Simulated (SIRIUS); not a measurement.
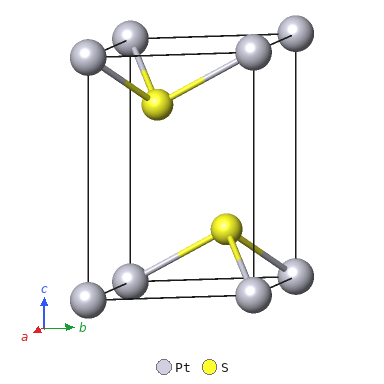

System: PtS₂, space group P-3m1 (No. 164). The picture shows the conventional cell.

Starting cell:
```
CELL_PARAMETERS angstrom
3.54320 0.00000 0.00000
-1.77160 3.06850 0.00000
0.00000 0.00000 5.03880
ATOMIC_POSITIONS crystal
Pt 0.00000 0.00000 0.00000
S 0.66667 0.33333 0.77300
S 0.33333 0.66667 0.22700
```

Method: all-electron LAPW DFT, no spin polarisation; energies at scaled volumes of the given cell, shape and fractions fixed, counted from the fit's minimum, third-order Birch-Murnaghan fit (SIRIUS 7.12.0). Level: LDA.

k mesh 9×9×5; occupations Fermi–Dirac; smearing width 0.05 eV; potentials all electron FP LAPW; program settings basis apw+lo standard, gk cutoff 4.04 1/bohr, pw cutoff 21 1/bohr.

What does the calculation give for the energy against volume? The volume takes the values 17.17, 17.53, 17.90, 18.26, 18.63, 18.99, 19.36 Å³/atom.

A third-order Birch–Murnaghan fit gives V0 = 18.69 Å³/atom, B0 = 147 GPa and B′ = 4.9. The energy is 67.36 meV/atom at volume 17.17 Å³/atom and 10.15 meV/atom at 19.36 Å³/atom; the lowest computed point is at volume 18.63 Å³/atom (0.09 meV/atom).

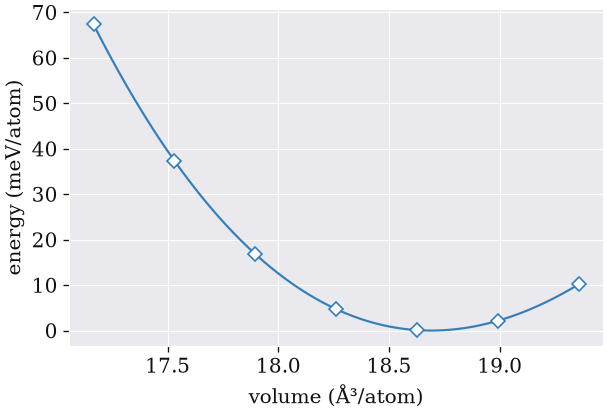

Note: spin-orbit coupling left out, heavy elements; the atomic fractions, and in a volume scan the shape, are frozen while scaling, which makes layered, chain and framework solids too stiff.

Run time: the LDA equation of state behind this (3 atoms in its input) took 20 min of wall time on one thread of Arm Neoverse V2. The host was shared, so the time is rough.
